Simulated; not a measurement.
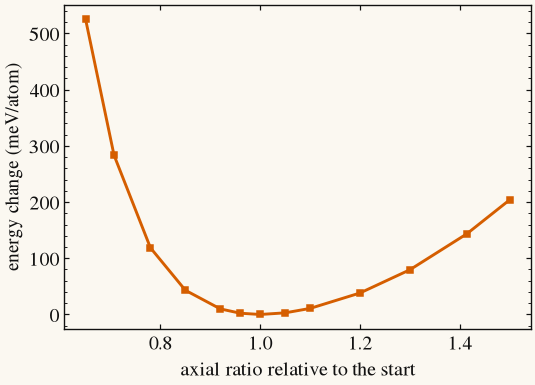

Plotted: energy change against relative axial ratio for LiF, space group Fm-3m (No. 225).

Structure:
```
CELL_PARAMETERS angstrom
0.00000 2.01400 2.01400
2.01400 0.00000 2.01400
2.01400 2.01400 0.00000
ATOMIC_POSITIONS crystal
Li 0.00000 0.00000 0.00000
F 0.50000 0.50000 0.50000
```

How it was computed, with an electronic-structure code: deformation of a crystal at fixed volume, lengths along the axis scaled against those across it, fractional coordinates fixed, by plane-wave density functional theory with PAW datasets, free energies less that of the undisturbed cell, pressure positive in compression; scalar-relativistic. Level: PBE, no spin polarisation.

wave cutoff 420 eV; k mesh 12×12×12; occupations Gaussian; smearing width 0.05 eV; k shift (0, 0, 0) (mesh steps); start as given; path tetragonal; axis direction (0, 0, 1) (Cartesian unit vector).

From this curve and the settings, what does the calculation give for the pressure and gap on the k mesh at the same points?

The pressure goes from 37.8 GPa at relative axial ratio 0.650 to 21.7 GPa at 1.500, not monotonically, with a low of 2.1 GPa at 1.000. The gap on the k mesh stays open and runs from 8.298 eV at relative axial ratio 0.650 to 8.076 eV at 1.500, with its largest value, 9.089 eV, at 1.000.

```csv
axial ratio relative to the start,pressure (GPa),gap on the k mesh (eV)
0.650,37.8,8.298
0.707,23.5,8.492
0.780,12.2,8.691
0.850,6.2,8.860
0.920,3.1,8.994
0.960,2.4,9.049
1.000,2.1,9.089
1.050,2.4,9.018
1.100,3.3,8.962
1.200,6.3,8.893
1.300,10.5,8.681
1.414,16.5,8.355
1.500,21.7,8.076
```

Note: reference crystal is not relaxed.

Time and hardware: 13 of the runs behind this (PBE single point; inputs of 2 atoms) took 1 to 2.6 s of wall time each (median 1.9 s), on one thread of Arm Neoverse V1. Launch command: `dft run input.yaml --threads 1 --pin off --max-ram 2560MiB --backend cpu --events-out ev --progress --plain --runs-dir out`. The hosts were shared with other jobs. The program was a development build.
